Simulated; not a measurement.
# Re: geometry relaxation

- system: Re (2 atoms in the cell)
- method: DFT PBEsol, scalar-relativistic, plane waves, PAW, no spin polarisation

The structure derives from an entry of the Crystallography Open Database. It belongs to a series of runs on one base structure; here: volume × 0.91, shape and atoms relaxed. Figures and captions count atoms from 1; the log counts them from 0 in places.

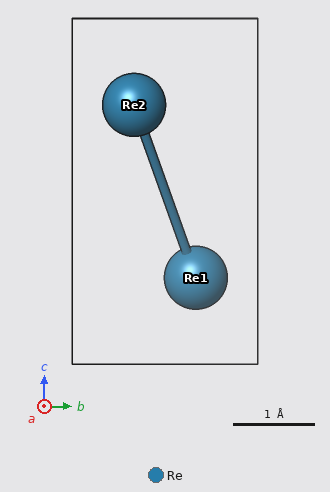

Figure 1. The starting structure (ball-and-stick view of the cell of the calculation, along the a axis; atoms are numbered from 1 in the order of the input). An atom can appear more than once, as a periodic image.

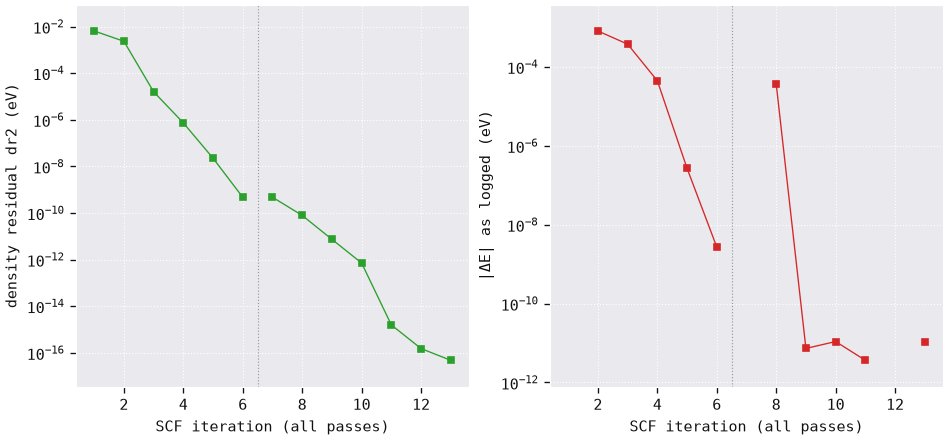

Figure 2. Convergence of the self-consistent field: density residual dr2 and size of the energy change against the SCF iteration. The dotted lines part the SCF passes of the relaxation: geometry steps, rejected trials and re-solves on a re-selected basis. The passes take 6 and 7 iterations.

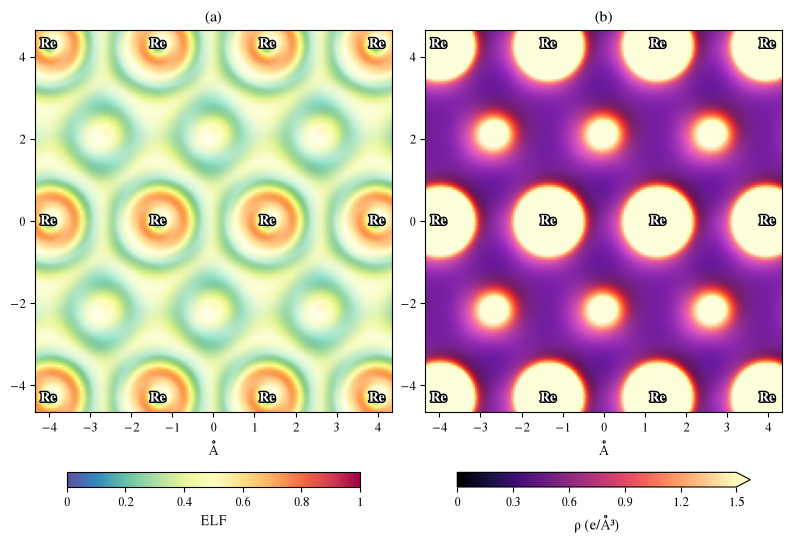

Figure 3. (a) ELF; (b) valence pseudo-density on the (100) plane of the conventional cell. Re–Re (2.67 Å): ρ is about 0.49 e/Å³ halfway; the ELF is about 0.35 at the midpoint, which marks nearly free electrons, as in a simple metal. Away from the nuclei the density in this plane falls to 0.37 e/Å³ at its lowest. The strong features right at Re lie inside the PAW spheres (semicore, d or f shells) and say nothing about bonding. In a PAW calculation such maps are meaningful between the atoms, not at the nuclei.

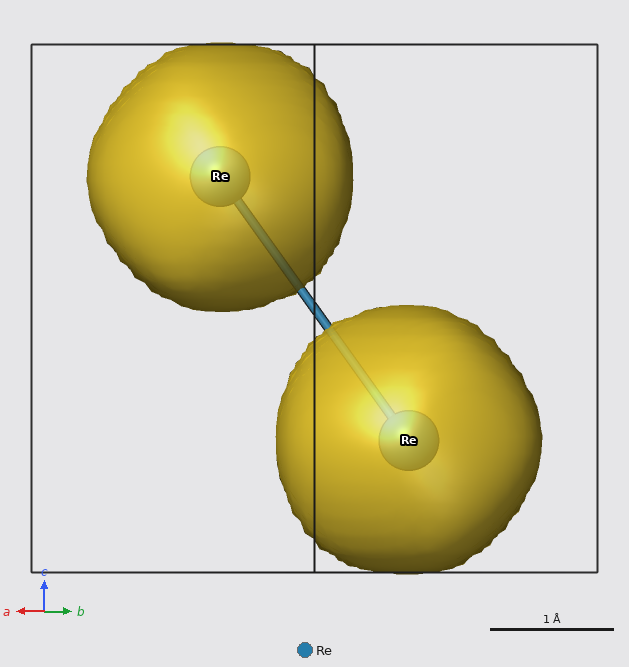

Figure 4. Isosurface of the valence pseudo-density at 0.6 e/Å³ (yellow), seen along [110]. Sticks mark near contacts. The outline is the cell set on symmetry axes. At this value the density breaks into separate islands; it holds about 75 % of the electrons treated as valence (semicore included). It is pinched off along the Re–Re (2.65 Å) contacts. On the grid the lowest density along these lines, outside the cores, is 0.51 e/Å³ (Re–Re, 2.65 Å).

The input that produced these results follows, with the program's output.

Input file
```yaml
crystal:
  lattice:
    - [2.6652479955, 0.0, 0.0]
    - [-1.3326239977, 2.3081724715, 0.0]
    - [0.0, 0.0, 4.3056939523]
  atoms:
    - { symbol: Re, position: [0.3333333333, 0.6666666667, 0.25] }
    - { symbol: Re, position: [0.6666666667, 0.3333333333, 0.75] }
basis:
  ecutwfc: 420
kpoints:
  mp_grid: { grid: [18, 18, 10] }
hamiltonian:
  xc: pbesol
scf:
  occupations: { method: gaussian, width: 0.1 }
output:
  forces: true
  stress: true
  eigenvalues: true
  write_density: true
  write_potential: true
  elf: true
  volumetric_format: npy
relax:
  adjacent_minimum: "off"
  f_tol: 0.01
  max_steps: 30
  cell: { stress_tol: 0.1, fix: [volume] }
```

Command:
```bash
dft run input.yaml --threads 1 --pin off --max-ram 2560MiB --backend cpu --events-out ev --progress --plain --runs-dir out
```

Log
```
Engine: dft, aarch64-unknown-linux-gnu
Pseudopotentials: kind: paw
Pseudopotential: Re, paw, valence charge 15, recommended cutoff 420 eV (normal), Re.paw
Functional definition: PBEsol
  exchange = pbesol_x
  correlation = pbesol_c
Crystal: 2 atoms, lattice volume = 26.488 Å³
Basis set: ecut = 420 eV, 537 PW (Γ), exchange–correlation on 36×36×60 points (8 copies of the dense FFT grid, shifted against one another)
Bands: 19, of which v1, the nominal top of the filled ones, is band 15 counted from 1 (14 counted from 0)
Symmetry: 24 space group operations
Space group: P63/mmc (ITA 194), of the structure as read, at distance tolerance 3.0e-5 Å
k-points: 222 of 3240
Non-local potential: Re, projectors of the file, l = 0: 3, l = 1: 2, l = 2: 2, l = 3: 1
PAW form: soft (Blöchl's): semilocal exchange-correlation on the pseudo side does not see the compensation charge
PAW frozen core: Re, regenerated for the run's functional, and the local potential with it (the file was generated under x = pbe(κ = 0.804, μ = 0.2195149727645171), c = pbe(β = 0.06672455060314922))
PAW one-centre angular grid: Re, 590 points (default); XC on 64 Gauss nodes
Initial density: superposition of atomic densities (neutral atoms: chi_scale 0, normalization atom), corrected by the library's trained network
Initial wavefunctions: pseudopotential atomic-orbital guess
Functional: x = pbesol(κ = 0.804, μ = 0.12345679012345678), c = pbesol(β = 0.046)
SCF iter   1: F=—  HF=-21474.157320 eV  |F-HF|=—  |Δ(HF+E_count)|=         —  Δρ=8.99e-3  dr2=6.44e-3  ethr=1.77e-3  ⟨swp⟩=5.4  Hψ=19671  notcnv=0
preconditioner: auto → none  [metal: Δε(μ)=0.022 eV  Ē_g=6.959 eV  σ=0.100 eV  W_gap=0.12  n_scr=8 (ndim 8)  ℏωp=27.0 eV  f_vac=0.000  D(μ)=1.35/eV (n_scr^D=10)  sad-step TF]
SCF iter   2: F=—  HF=-21474.158135 eV  |F-HF|=—  |Δ(HF+E_count)|=   8.15e-4  Δρ=5.25e-3  dr2=2.33e-3  ethr=2.15e-5  ⟨swp⟩=1.2  Hψ=6127  notcnv=0
SCF iter   3: F=—  HF=-21474.158514 eV  |F-HF|=—  |Δ(HF+E_count)|=   3.78e-4  Δρ=3.19e-4  dr2=1.59e-5  ethr=7.77e-6  ⟨swp⟩=1.6  Hψ=4818  notcnv=0
SCF iter   4: F=—  HF=-21474.158469 eV  |F-HF|=—  |Δ(HF+E_count)|=   4.46e-5  Δρ=1.00e-4  dr2=7.35e-7  ethr=5.29e-8  ⟨swp⟩=2.0  Hψ=7103  notcnv=0
iter 5 did not close the SCF: its close was put off for the readings that it lacked (scf_convergence_deferred on its scf_iter line)
SCF iter   5: F=-21474.158469 eV  HF=-21474.158469 eV  |F-HF|=8.55e-9  |Δ(HF+E_count)|=   2.69e-7  Δρ=1.44e-5  dr2=2.24e-8  ethr=2.45e-9  ⟨swp⟩=2.5  Hψ=5732  notcnv=0
SCF iter   6: F=-21474.158469 eV  HF=-21474.158469 eV  |F-HF|=2.26e-10  |Δ(HF+E_count)|=   2.71e-9  Δρ=2.21e-6  dr2=4.71e-10  ethr=7.48e-11  ⟨swp⟩=5.3  Hψ=23726  notcnv=0
SCF 1 converged in 6 iterations: F = -21474.158469 eV  dr2 = 4.71e-10
  greatest PAW one-centre occupation: 0.999 electrons in one spin orbital (limit 2), on the Re atom at site 1 (counted from 0), in its partial waves of l = 0
relax step   1: F+E_penalty+E_count = -21474.15846922 eV  Δ(F+E_penalty+E_count) = +0.000e0 eV  max|allowed force component| = 8.327e-17 eV/Å  Δτ_max = 0.0000 Å  P = +45.264 GPa  Ω = 26.488 Å³  fix = [volume]  reactions: volume +45.264 GPa  (6 SCF iters, dr2 threshold 1.00e-7 eV, accepted)
Initial density: handed on by an earlier stage of this run
Initial wavefunctions: pseudopotential atomic-orbital guess (no wavefunctions were taken with the density)
iter 1 solved again at ethr=1.41e-8 eV; its pass at ethr=3.10e-3 eV (dr2=4.24e-6 eV) is discarded
SCF iter   1: F=—  HF=-21474.158506 eV  |F-HF|=—  |Δ(HF+E_count)|=         —  Δρ=2.30e-6  dr2=4.74e-10  ethr=1.41e-8  ⟨swp⟩=3.6  Hψ=30697  notcnv=0
preconditioner: auto → none  [metal: Δε(μ)=0.021 eV  Ē_g=6.957 eV  σ=0.100 eV  W_gap=0.12  n_scr=8 (ndim 8)  ℏωp=27.0 eV  f_vac=0.000  D(μ)=1.37/eV (n_scr^D=10)]
SCF iter   2: F=—  HF=-21474.158469 eV  |F-HF|=—  |Δ(HF+E_count)|=   3.71e-5  Δρ=9.24e-7  dr2=7.86e-11  ethr=1.58e-12  ⟨swp⟩=2.9  Hψ=8563  notcnv=0
iter 3 did not close the SCF: its close was put off for the readings that it lacked (scf_convergence_deferred on its scf_iter line)
SCF iter   3: F=-21474.158469 eV  HF=-21474.158469 eV  |F-HF|=1.09e-11  |Δ(HF+E_count)|=  7.28e-12  Δρ=1.90e-7  dr2=7.40e-12  ethr=1.00e-12  ⟨swp⟩=2.0  Hψ=7540  notcnv=0
iter 4 did not close the SCF: its close was put off for the readings that it lacked (scf_convergence_deferred on its scf_iter line)
SCF iter   4: F=-21474.158469 eV  HF=-21474.158469 eV  |F-HF|=3.64e-12  |Δ(HF+E_count)|=  1.09e-11  Δρ=6.82e-8  dr2=7.11e-13  ethr=1.00e-12  ⟨swp⟩=1.0  Hψ=4218  notcnv=0
iter 5 did not close the SCF: its close was put off for the readings that it lacked (scf_convergence_deferred on its scf_iter line)
SCF iter   5: F=-21474.158469 eV  HF=-21474.158469 eV  |F-HF|=3.64e-12  |Δ(HF+E_count)|=  3.64e-12  Δρ=4.50e-9  dr2=1.57e-15  ethr=1.00e-12  ⟨swp⟩=1.0  Hψ=4218  notcnv=0
iter 6 did not close the SCF: its close was put off for the readings that it lacked (scf_convergence_deferred on its scf_iter line)
SCF iter   6: F=-21474.158469 eV  HF=-21474.158469 eV  |F-HF|=3.64e-12  |Δ(HF+E_count)|=    0.00e0  Δρ=1.35e-9  dr2=1.52e-16  ethr=1.00e-12  ⟨swp⟩=1.0  Hψ=4218  notcnv=0
SCF iter   7: F=-21474.158469 eV  HF=-21474.158469 eV  |F-HF|=3.64e-12  |Δ(HF+E_count)|=  1.09e-11  Δρ=5.66e-10  dr2=4.76e-17  ethr=1.00e-12  ⟨swp⟩=1.8  Hψ=9895  notcnv=0
SCF 2 converged in 7 iterations: F = -21474.158469 eV  dr2 = 4.76e-17
relax step   2: F+E_penalty+E_count = -21474.15846922 eV  Δ(F+E_penalty+E_count) = -4.729e-11 eV  max|allowed force component| = 8.789e-17 eV/Å  Δτ_max = 0.0000 Å  P = +45.264 GPa  Ω = 26.488 Å³  fix = [volume]  reactions: volume +45.264 GPa  stress off target by 7.20e-3 GPa on what of the cell is left free  SCF on the basis re-selected at this cell (its energy is not comparable with the rows above)  (7 SCF iters)
basis re-selected at this cell: Δ(F+E_penalty+E_count) = -4.729e-11 eV, ΔP = +0.000 GPa vs the last step (what re-selecting the basis moved, of the pressure what is left beyond the Pulay correction that the steps carried, after the strain that the cell walked since its last selection, with what the two solves' SCF thresholds leave and, on support functions, any second-order correction that the steps lacked; it is no measure of the basis error at this ecutwfc). This SCF's stress stands 7.20e-3 GPa from its target on what of the cell is left free (relax.cell.stress_tol is 1.00e-1 GPa) and its largest allowed force component is 8.79e-17 eV/Å (relax.f_tol is 1.00e-2 eV/Å): within both
SCF converged after 7 iterations
Free energy (F): -21474.158469 eV
Harris-Foulkes:  -21474.158469 eV  (|F-HF|=3.64e-12)
Internal energy: -21474.151635 eV  (E = F + TS)
E sigma→0 (E₀):  -21474.155052 eV
Entropy (-TS):   -0.006834 eV (-3.417 meV/atom)
Fermi energy:    26.884265 eV
--- Per-component energies (eV) ---
  E_band       = -60.318661
  E_kinetic    = 1098.059707
  E_local      = -1344.731842  (includes V_loc(G=0)·N_el)
  E_nonlocal   = 101.419995
  E_hartree    = 496.223083
  E_xc         = -807.849317
  E_vxc        = -614.936853  (∫ρ·V_xc dr)
  E_paw        = -17062.787226  (= ΣΔE_a)
  E_vpaw       = -292.575686  (= ΣTr[D̂ρ^β])
  E_aug_tail   = -0.000147  (compensation charges beyond the density's cutoff)
  E_ewald      = -3954.952411
  E_core_change = 0.466523  (= ΣΔE_core)
  E_smearing   = -0.006834  (= −TS)
  E_closure    = 0.000000  (closes the sum)
  Σ components = -21474.158469   (vs F -21474.158469, Δ=0.00e0)
--- Forces (eV/Å), atoms counted from 1 ---
  atom   1  Re    -0.00000000    -0.00000000     0.00000000
  atom   2  Re     0.00000000     0.00000000    -0.00000000
  max |Σ_I F_I| component: 9.25e-18 eV/Å
--- Stress (GPa, compression-positive) ---
       45.260817       0.000000       0.000000
        0.000000      45.260817      -0.000000
        0.000000      -0.000000      45.271612
  P = ⅓ Tr σ = 45.2644 GPa (452.644 kbar)
--- Band table (eV; the first three rows and the last of 222) ---
  k-point 0: bands = ["-52.8091", "-52.6114", "-15.6563", "-14.1448", "-14.1448", "-13.9006", "-13.9006", "-13.8750", "16.3289", "19.4592", "24.9977", "24.9977", "25.0082", "25.9884", "25.9884", "27.0693", "27.0693", "27.8140", "30.7503"]
  k-point 1: bands = ["-52.8043", "-52.6163", "-15.6163", "-14.1389", "-14.1389", "-13.9229", "-13.9066", "-13.9066", "16.4668", "19.4810", "24.9250", "24.9284", "24.9284", "25.8982", "25.8982", "27.2685", "27.2685", "27.4341", "30.7774"]
  k-point 2: bands = ["-52.7904", "-52.6305", "-15.4991", "-14.1217", "-14.1217", "-14.0601", "-13.9242", "-13.9242", "16.8650", "19.5248", "24.7016", "24.7994", "24.7994", "25.6644", "25.6644", "26.5148", "27.7763", "27.7763", "30.8019"]
  k-point 221: bands = ["-52.5752", "-52.5752", "-15.2952", "-15.2952", "-14.9273", "-14.9273", "-14.1919", "-14.1919", "21.6758", "21.6758", "22.6336", "22.6336", "24.5749", "24.5749", "26.8903", "26.8903", "30.7487", "30.7487", "37.7214"]
--- Relaxed structure (1 steps of the walk, 1 accepted, 1 SCFs on fresh bases) ---
  F+E_penalty+E_count = -21474.15846922 eV   max|allowed force component| = 8.789e-17 eV/Å   (the final SCF, on the basis selected at the relaxed cell)
  cell:  # Å, volume = 26.4880 Å³
    - [2.6652479955066086, -2.8867585899045655e-11, 0.0]
    - [-1.3326239977283045, 2.30817247150871, 0.0]
    - [0.0, 0.0, 4.3056939523]
  atoms:
    - { symbol: Re, position: [0.3333333333333333, 0.6666666666666665, 0.25] }
    - { symbol: Re, position: [0.6666666666666667, 0.33333333333333326, 0.75] }
```

Trajectory as extended XYZ (Å, eV, eV/Å), 2 frames, from step=1 to step=2
```
2
Lattice="2.6652 0.0000 0.0000 -1.3326 2.3082 0.0000 0.0000 0.0000 4.3057" Properties=species:S:1:pos:R:3:forces:R:3 step=1 energy=-21474.15847 pressure_GPa=45.26
Re    0.0000    1.5388    1.0764    0.0000   0.0000   0.0000
Re    1.3326    0.7694    3.2293    0.0000   0.0000   0.0000
2
Lattice="2.6652 0.0000 0.0000 -1.3326 2.3082 0.0000 0.0000 0.0000 4.3057" Properties=species:S:1:pos:R:3:forces:R:3 step=2 energy=-21474.15847 pressure_GPa=45.26
Re    0.0000    1.5388    1.0764    0.0000   0.0000   0.0000
Re    1.3326    0.7694    3.2293    0.0000   0.0000   0.0000
```

Key numbers

```tsv
quantity	value
outcome	converged
space group (tolerance 0.01 Å)	P6₃/mmc (194)
electrons treated	30
free energy	−21474.1585 eV
Fermi energy	26.884 eV
gap on the k-point mesh	none (metallic)
pressure	45.26 GPa
final volume	26.49 Å³
largest force (length of the vector) at the end	under 0.001 eV/Å
final cell	a = 2.665 Å, b = 2.665 Å, c = 4.306 Å, α = 90.00°, β = 90.00°, γ = 120.00°
hardware	1 thread of Arm Neoverse V1, 24 GiB of memory available, shared host
wall time	14 s
peak memory	0.37 GiB
```

Spin–orbit coupling is left out, which matters for Re. The cell is under a pressure of 45 GPa at this level, so it is not at its volume of zero pressure.
